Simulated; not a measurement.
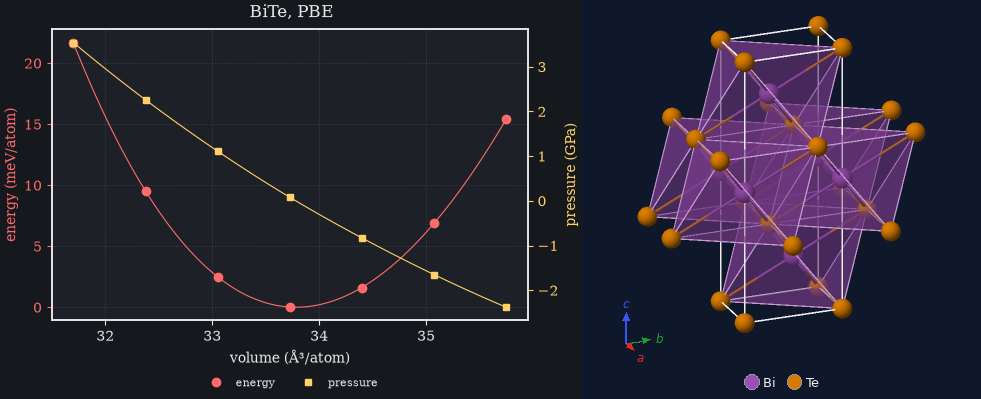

Calculation: plane-wave DFT, no spin polarisation; energies at scaled volumes of the given cell, shape and fractions fixed, counted from the fit's minimum, third-order Birch-Murnaghan fit. Level: PBE.

```csv
setting,value
k mesh,7×7×7
occupations,Fermi–Dirac
smearing width,0.05 eV
potentials,JTH PAW
wave cutoff,1800 eV
density cutoff,7200 eV
```

Cell as given: a = 4.339 Å, b = 4.339 Å, c = 4.339 Å, α = 67.88°, β = 67.88°, γ = 67.88°; 2 atoms.

Caption: Energy and pressure against volume for BiTe, space group R-3m (No. 166). The conventional cell is drawn beside the plot.

A third-order Birch–Murnaghan fit gives V0 = 33.78 Å³/atom, B0 = 48 GPa and B′ = 4.6. The energy is 21.68 meV/atom at volume 31.70 Å³/atom and 15.41 meV/atom at 35.75 Å³/atom; the lowest computed point is at volume 33.72 Å³/atom (0.01 meV/atom), and no other minimum shows. The pressure falls from 3.54 GPa at volume 31.70 Å³/atom to −2.38 GPa at 35.75 Å³/atom, and changes sign near 33.78 Å³/atom.

Limits of the calculation: spin-orbit coupling left out, heavy elements; the atomic fractions, and in a volume scan the shape, are frozen while scaling, which makes layered, chain and framework solids too stiff.

Time and hardware: a run of the PBE equation of state behind this (2 atoms in its input) took 61 s of wall time on 2 threads of AMD EPYC 7R43 (Zen 3). The host was shared, so the time is rough. The program was a development build.
